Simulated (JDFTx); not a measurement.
**Run report: Ir, geometry relaxation (part 1 of 2)**

The run: geometry relaxation of Ir (P6₃/mmc, 2 atoms in the cell). Method and program: Kohn-Sham DFT of a periodic cell, PBE, PseudoDojo-SR-PBE-0.5-standard, no spin polarisation (JDFTx 1.7.0 (patched build)).

The structure derives from a Materials Project entry.

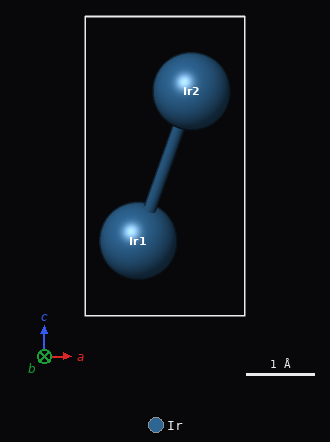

*The input geometry (ball-and-stick view of the cell of the calculation, along the b axis; atoms are numbered from 1 in the order of the input). An atom can appear more than once, as a periodic image.*

Near neighbours in the periodic cell (some may lie outside the picture): Ir has 12 Ir at 2.74 to 2.75 Å.

Results in brief:

```csv
quantity,value
outcome,converged
space group (tolerance 0.01 Å),P6₃/mmc (194)
electrons treated,34
free energy,−5795.7156 eV
Fermi energy,25.016 eV
gap on the k-point mesh,none (metallic)
pressure,0.00 GPa
final volume,29.10 Å³
largest force (length of the vector) at the end,under 0.001 eV/Å
final cell,"a = 2.770 Å, b = 2.770 Å, c = 4.379 Å, α = 90.00°, β = 90.00°, γ = 120.00°"
hardware,"1 thread of Arm Neoverse V2, 24 GiB of memory available, shared host"
```

Notes:

Points of doubt noted for this run: coarse mesh. Spin–orbit coupling is left out, which matters for Ir.

The input:
```
lattice \
    5.1993506861    -2.5996753431     0.0000000000 \
    0.0000000000     4.5027697773     0.0000000000 \
    0.0000000000     0.0000000000     8.4325059887
coords-type Cartesian
ion Ir    -0.0000000003     3.0018465184     2.1081264972 1
ion Ir     2.5996753433     1.5009232590     6.3243794915 1

ion-species pseudo/Ir.upf
elec-cutoff 34 272
elec-ex-corr gga-PBE
kpoint-folding 6 6 3
elec-smearing Fermi 0.0018374661
elec-n-bands 24
electronic-SCF nIterations 100 energyDiffThreshold 1e-09
electronic-minimize nIterations 30 energyDiffThreshold 1e-7
forces-output-coords Cartesian
lattice-minimize nIterations 40 energyDiffThreshold 1e-6

dump-name run.$VAR
dump End Ecomponents EigStats BandEigs Kpoints Forces Stress ElecDensity Dtot KEdensity
```

Command:
```bash
jdftx -c 1 -i Ir.in -o Ir.out
```

Log:
```
*************** JDFTx 1.7.0 (patched build) ***************

Input parsed successfully to the following command list (including defaults):
[... the input with its defaults ...]

---------- Setting up symmetries ----------

Found 24 point-group symmetries of the bravais lattice
Found 24 space-group symmetries with basis
Applied RMS atom displacement 3.06979e-10 bohrs to make symmetries exact.

---------- Initializing the Grid ----------
R =
[      5.19935     -2.59968            0  ]
[            0      4.50277            0  ]
[            0            0      8.43251  ]
unit cell volume = 197.417
G =
[    1.20846   0.697702         -0  ]
[          0     1.3954          0  ]
[          0         -0   0.745115  ]
Minimum fftbox size, Smin = [  40  40  64  ]
Chosen fftbox size, S = [  40  40  64  ]

---------- Initializing tighter grid for wavefunction operations ----------
R =
[      5.19935     -2.59968            0  ]
[            0      4.50277            0  ]
[            0            0      8.43251  ]
unit cell volume = 197.417
G =
[    1.20846   0.697702         -0  ]
[          0     1.3954          0  ]
[          0         -0   0.745115  ]
Minimum fftbox size, Smin = [  28  28  48  ]
Chosen fftbox size, S = [  28  28  48  ]

---------- Exchange Correlation functional ----------
Initalized PBE GGA exchange.
Initalized PBE GGA correlation.

---------- Setting up pseudopotentials ----------
Width of ionic core gaussian charges (only for fluid interactions / plotting) set to 0

Reading pseudopotential file 'pseudo/Ir.upf':
  'Ir' pseudopotential, 'PBE' functional
  Generated using ONCVPSP code by D. R. Hamann
  17 valence electrons, 4 orbitals, 8 projectors, 1001 radial grid points, with lMax = 3
    5S    l: 0   occupation:  2.0   eigenvalue: -3.600919
    5P    l: 1   occupation:  6.0   eigenvalue: -2.010143
    5D    l: 2   occupation:  7.0   eigenvalue: -0.262668
    6S    l: 0   occupation:  2.0   eigenvalue: -0.232672
  Core radius for overlap checks: 2.19 bohrs.

Initialized 1 species with 2 total atoms.

Folded 1 k-points by 6x6x3 to 108 k-points.

---------- Setting up k-points, bands, fillings ----------
Reduced to 14 k-points under symmetry.
Computing the number of bands and number of electrons
Calculating initial fillings.
nElectrons:  34.000000   nBands: 24   nStates: 14

----- Setting up reduced wavefunction bases (one per k-point) -----
average nbasis = 1869.787 , ideal nbasis = 1869.381

---------- Setting up ewald sum ----------
Optimum gaussian width for ewald sums = 2.069507 bohr.
Real space sum over 1521 unit cells with max indices [  6  6  4  ]
Reciprocal space sum over 2057 terms with max indices [  5  5  8  ]

---------- Allocating electronic variables ----------
Initializing wave functions:  linear combination of atomic orbitals
Note: number of bands (24) exceeds available atomic orbitals (20)
Ir pseudo-atom occupations:   s ( 2 0 )  p ( 6 )  d ( 9 )
	FillingsUpdate:  mu: +0.897259256  nElectrons: 34.000000
LCAOMinimize: Iter:   0  F: -212.8041185221270553  |grad|_K:  5.118e-03  alpha:  1.000e+00
	FillingsUpdate:  mu: +0.943166989  nElectrons: 34.000000
LCAOMinimize: Iter:   1  F: -212.8828220926730808  |grad|_K:  7.565e-05  alpha:  7.167e-01  linmin:  1.356e-02  cgtest: -1.388e-01
	FillingsUpdate:  mu: +0.943158034  nElectrons: 34.000000
LCAOMinimize: Iter:   2  F: -212.8828360598190841  |grad|_K:  1.366e-05  alpha:  6.290e-01  linmin: -5.658e-02  cgtest:  2.181e-01
LCAOMinimize: Encountered beta<0, resetting CG.
	FillingsUpdate:  mu: +0.943050984  nElectrons: 34.000000
LCAOMinimize: Iter:   3  F: -212.8828366543552306  |grad|_K:  2.016e-06  alpha:  7.903e-01  linmin:  2.240e-04  cgtest: -1.006e-03
	FillingsUpdate:  mu: +0.943061780  nElectrons: 34.000000
LCAOMinimize: Iter:   4  F: -212.8828366687699827  |grad|_K:  6.545e-08  alpha:  8.800e-01  linmin: -2.294e-03  cgtest:  1.732e-02
LCAOMinimize: Converged (|Delta F|<1.000000e-06 for 2 iters).

--------- Lattice Minimization ---------

-------- Electronic minimization -----------
Will mix electronic density at each iteration.
	FillingsUpdate:  mu: +0.943061780  nElectrons: 34.000000
	FillingsUpdate:  mu: +0.936050135  nElectrons: 34.000000
SCF: Cycle:  0   F: -212.967686333663409   dF: -8.485e-02   |Residual|: 1.440e-01   |deigs|: 1.683e-01
	FillingsUpdate:  mu: +0.915354171  nElectrons: 34.000000
SCF: Cycle:  1   F: -212.987388935463230   dF: -1.970e-02   |Residual|: 2.618e-02   |deigs|: 2.582e-02
	FillingsUpdate:  mu: +0.911564829  nElectrons: 34.000000
SCF: Cycle:  2   F: -212.987891767969046   dF: -5.028e-04   |Residual|: 9.295e-03   |deigs|: 4.319e-03
	FillingsUpdate:  mu: +0.911630337  nElectrons: 34.000000
SCF: Cycle:  3   F: -212.987906109971448   dF: -1.434e-05   |Residual|: 1.775e-03   |deigs|: 4.900e-04
	FillingsUpdate:  mu: +0.911506182  nElectrons: 34.000000
SCF: Cycle:  4   F: -212.987911210086423   dF: -5.100e-06   |Residual|: 3.879e-04   |deigs|: 2.009e-04
	FillingsUpdate:  mu: +0.911506069  nElectrons: 34.000000
SCF: Cycle:  5   F: -212.987912516191756   dF: -1.306e-06   |Residual|: 4.681e-05   |deigs|: 3.167e-05
	FillingsUpdate:  mu: +0.911507836  nElectrons: 34.000000
SCF: Cycle:  6   F: -212.987913315871452   dF: -7.997e-07   |Residual|: 2.664e-05   |deigs|: 2.470e-05
	FillingsUpdate:  mu: +0.911512115  nElectrons: 34.000000
SCF: Cycle:  7   F: -212.987913643319615   dF: -3.274e-07   |Residual|: 1.373e-05   |deigs|: 1.509e-05
	FillingsUpdate:  mu: +0.911514560  nElectrons: 34.000000
SCF: Cycle:  8   F: -212.987913790299586   dF: -1.470e-07   |Residual|: 5.370e-06   |deigs|: 1.997e-05
	FillingsUpdate:  mu: +0.911513974  nElectrons: 34.000000
SCF: Cycle:  9   F: -212.987913859696761   dF: -6.940e-08   |Residual|: 3.282e-06   |deigs|: 6.642e-06
	FillingsUpdate:  mu: +0.911514629  nElectrons: 34.000000
SCF: Cycle: 10   F: -212.987913895755668   dF: -3.606e-08   |Residual|: 1.314e-06   |deigs|: 4.775e-06
	FillingsUpdate:  mu: +0.911514449  nElectrons: 34.000000
SCF: Cycle: 11   F: -212.987913913687038   dF: -1.793e-08   |Residual|: 2.138e-06   |deigs|: 6.733e-06
	FillingsUpdate:  mu: +0.911514861  nElectrons: 34.000000
SCF: Cycle: 12   F: -212.987913924182180   dF: -1.050e-08   |Residual|: 4.975e-07   |deigs|: 3.057e-06
	FillingsUpdate:  mu: +0.911514804  nElectrons: 34.000000
SCF: Cycle: 13   F: -212.987913930023183   dF: -5.841e-09   |Residual|: 6.406e-07   |deigs|: 2.758e-06
	FillingsUpdate:  mu: +0.911514826  nElectrons: 34.000000
SCF: Cycle: 14   F: -212.987913933410198   dF: -3.387e-09   |Residual|: 7.837e-07   |deigs|: 3.069e-06
	FillingsUpdate:  mu: +0.911514839  nElectrons: 34.000000
SCF: Cycle: 15   F: -212.987913935306807   dF: -1.897e-09   |Residual|: 8.954e-07   |deigs|: 1.493e-06
	FillingsUpdate:  mu: +0.911514810  nElectrons: 34.000000
SCF: Cycle: 16   F: -212.987913936447569   dF: -1.141e-09   |Residual|: 1.161e-06   |deigs|: 7.187e-07
	FillingsUpdate:  mu: +0.911514831  nElectrons: 34.000000
SCF: Cycle: 17   F: -212.987913937138160   dF: -6.906e-10   |Residual|: 1.103e-06   |deigs|: 8.782e-07
	FillingsUpdate:  mu: +0.911514838  nElectrons: 34.000000
SCF: Cycle: 18   F: -212.987913937478055   dF: -3.399e-10   |Residual|: 1.046e-06   |deigs|: 5.057e-07
SCF: Converged (|Delta E|<1.000000e-09 for 2 iters).

Setting wave functions to eigenvectors of Hamiltonian
# Lattice vectors:
R =
[      5.19935     -2.59968            0  ]
[            0      4.50277            0  ]
[            0            0      8.43251  ]
unit cell volume = 197.417

# Strain tensor in Cartesian coordinates:
[            0            0            0  ]
[            0            0            0  ]
[            0            0            0  ]

# Stress tensor in Cartesian coordinates [Eh/a0^3]:
[ -6.29296e-05            0            0  ]
[            0 -6.29296e-05            0  ]
[            0            0  0.000318052  ]

# Ionic positions in cartesian coordinates:
ion Ir  -0.000000000033333   3.001846518250000   2.108126497175000 1
ion Ir   2.599675343033333   1.500923259150000   6.324379491525001 1

# Forces in Cartesian coordinates:
force Ir   0.000000000000000  -0.000000000000000   0.000000000000000 1
force Ir  -0.000000000000000  -0.000000000000000   0.000000000000000 1

# Energy components:
   Eewald =     -180.6054618267773435
       EH =       30.0542510012499733
     Eloc =     -112.0923993556628062
      Enl =       11.7891592244377623
      Exc =      -43.7029342363395514
 Exc_core =       17.3257823965407383
       KE =       64.2445782176823883
-------------------------------------
     Etot =     -212.9870245788688976
       TS =        0.0008893586091592
-------------------------------------
        F =     -212.9879139374780550

LatticeMinimize: Iter:   0  F: -212.987913937478055  |grad|_K:  1.120e-02

#--- Lowdin population analysis ---
# oxidation-state Ir +0.179 +0.179

-------- Electronic minimization -----------
Will mix electronic density at each iteration.
	FillingsUpdate:  mu: +0.911514838  nElectrons: 34.000000
	FillingsUpdate:  mu: +0.912912360  nElectrons: 34.000000
SCF: Cycle:  0   F: -212.988033485347302   dF: -6.062e-06   |Residual|: 6.846e-04   |deigs|: 2.118e-06
	FillingsUpdate:  mu: +0.912907788  nElectrons: 34.000000
SCF: Cycle:  1   F: -212.988033869081107   dF: -3.837e-07   |Residual|: 2.107e-04   |deigs|: 1.785e-05
	FillingsUpdate:  mu: +0.912909781  nElectrons: 34.000000
SCF: Cycle:  2   F: -212.988033935317048   dF: -6.624e-08   |Residual|: 4.455e-05   |deigs|: 7.289e-06
	FillingsUpdate:  mu: +0.912911311  nElectrons: 34.000000
SCF: Cycle:  3   F: -212.988033964899813   dF: -2.958e-08   |Residual|: 1.301e-05   |deigs|: 1.456e-06
	FillingsUpdate:  mu: +0.912912093  nElectrons: 34.000000
SCF: Cycle:  4   F: -212.988033975832991   dF: -1.093e-08   |Residual|: 6.056e-06   |deigs|: 8.774e-07
	FillingsUpdate:  mu: +0.912912315  nElectrons: 34.000000
SCF: Cycle:  5   F: -212.988033979580536   dF: -3.748e-09   |Residual|: 1.776e-06   |deigs|: 3.240e-07
	FillingsUpdate:  mu: +0.912912288  nElectrons: 34.000000
SCF: Cycle:  6   F: -212.988033981190142   dF: -1.610e-09   |Residual|: 8.496e-07   |deigs|: 1.652e-07
	FillingsUpdate:  mu: +0.912912309  nElectrons: 34.000000
SCF: Cycle:  7   F: -212.988033981839294   dF: -6.492e-10   |Residual|: 8.665e-07   |deigs|: 1.575e-07
	FillingsUpdate:  mu: +0.912912330  nElectrons: 34.000000
SCF: Cycle:  8   F: -212.988033982147158   dF: -3.079e-10   |Residual|: 7.086e-07   |deigs|: 6.547e-07
SCF: Converged (|Delta E|<1.000000e-09 for 2 iters).

Setting wave functions to eigenvectors of Hamiltonian
LatticeMinimize: 	Wolfe criterion not satisfied: alpha: 1  (E-E0)/|gdotd0|: -0.957402  gdotd/gdotd0: 0.912699 (taking cubic step)

-------- Electronic minimization -----------
Will mix electronic density at each iteration.
	FillingsUpdate:  mu: +0.912912330  nElectrons: 34.000000
	FillingsUpdate:  mu: +0.915741199  nElectrons: 34.000000
SCF: Cycle:  0   F: -212.988239105327068   dF: -2.444e-05   |Residual|: 1.175e-03   |deigs|: 8.331e-06
	FillingsUpdate:  mu: +0.915733354  nElectrons: 34.000000
SCF: Cycle:  1   F: -212.988239980253411   dF: -8.749e-07   |Residual|: 4.052e-04   |deigs|: 2.919e-05
	FillingsUpdate:  mu: +0.915735135  nElectrons: 34.000000
SCF: Cycle:  2   F: -212.988240170967714   dF: -1.907e-07   |Residual|: 7.984e-05   |deigs|: 1.346e-05
	FillingsUpdate:  mu: +0.915738841  nElectrons: 34.000000
SCF: Cycle:  3   F: -212.988240240996959   dF: -7.003e-08   |Residual|: 1.700e-05   |deigs|: 3.462e-06
	FillingsUpdate:  mu: +0.915738733  nElectrons: 34.000000
SCF: Cycle:  4   F: -212.988240267667436   dF: -2.667e-08   |Residual|: 9.979e-06   |deigs|: 6.861e-07
	FillingsUpdate:  mu: +0.915738949  nElectrons: 34.000000
SCF: Cycle:  5   F: -212.988240277354009   dF: -9.687e-09   |Residual|: 8.251e-06   |deigs|: 3.817e-07
	FillingsUpdate:  mu: +0.915739254  nElectrons: 34.000000
SCF: Cycle:  6   F: -212.988240281674706   dF: -4.321e-09   |Residual|: 2.004e-06   |deigs|: 5.161e-07
	FillingsUpdate:  mu: +0.915739268  nElectrons: 34.000000
SCF: Cycle:  7   F: -212.988240282740747   dF: -1.066e-09   |Residual|: 1.255e-06   |deigs|: 2.081e-07
	FillingsUpdate:  mu: +0.915739271  nElectrons: 34.000000
SCF: Cycle:  8   F: -212.988240283414143   dF: -6.734e-10   |Residual|: 1.148e-06   |deigs|: 2.863e-07
	FillingsUpdate:  mu: +0.915739316  nElectrons: 34.000000
SCF: Cycle:  9   F: -212.988240283602011   dF: -1.879e-10   |Residual|: 6.931e-07   |deigs|: 2.375e-07
SCF: Converged (|Delta E|<1.000000e-09 for 2 iters).

Setting wave functions to eigenvectors of Hamiltonian
# Lattice vectors:
R =
[      5.20507     -2.60253            0  ]
[ -6.34975e-14      4.50772            0  ]
[            0            0      8.38571  ]
unit cell volume = 196.754

# Strain tensor in Cartesian coordinates:
[   0.00109954 -1.21495e-14            0  ]
[ -1.22126e-14   0.00109954            0  ]
[            0            0  -0.00554896  ]

# Stress tensor in Cartesian coordinates [Eh/a0^3]:
[ -7.06777e-05            0            0  ]
[            0 -7.06777e-05            0  ]
[            0            0  0.000222661  ]

# Ionic positions in cartesian coordinates:
ion Ir  -0.000000000033406   3.005147164335185   2.096428596226547 1
ion Ir   2.602533786392010   1.502573582192588   6.289285788679641 1

# Forces in Cartesian coordinates:
force Ir  -0.000000000000000  -0.000000000000000  -0.000000000000000 1
force Ir   0.000000000000000  -0.000000000000000  -0.000000000000000 1

# Energy components:
   Eewald =     -180.8043201221859704
       EH =       29.9703486430938320
     Eloc =     -111.8171940981486046
      Enl =       11.7905669015559695
      Exc =      -43.7075361125226323
 Exc_core =       17.3257824864612928
       KE =       64.2549091770463434
-------------------------------------
     Etot =     -212.9874431246997801
       TS =        0.0007971589022261
-------------------------------------
        F =     -212.9882402836020105

LatticeMinimize: Iter:   1  F: -212.988240283602011  |grad|_K:  8.247e-03  alpha:  3.000e+00  linmin: -9.889e-01

#--- Lowdin population analysis ---
# oxidation-state Ir +0.179 +0.179
```
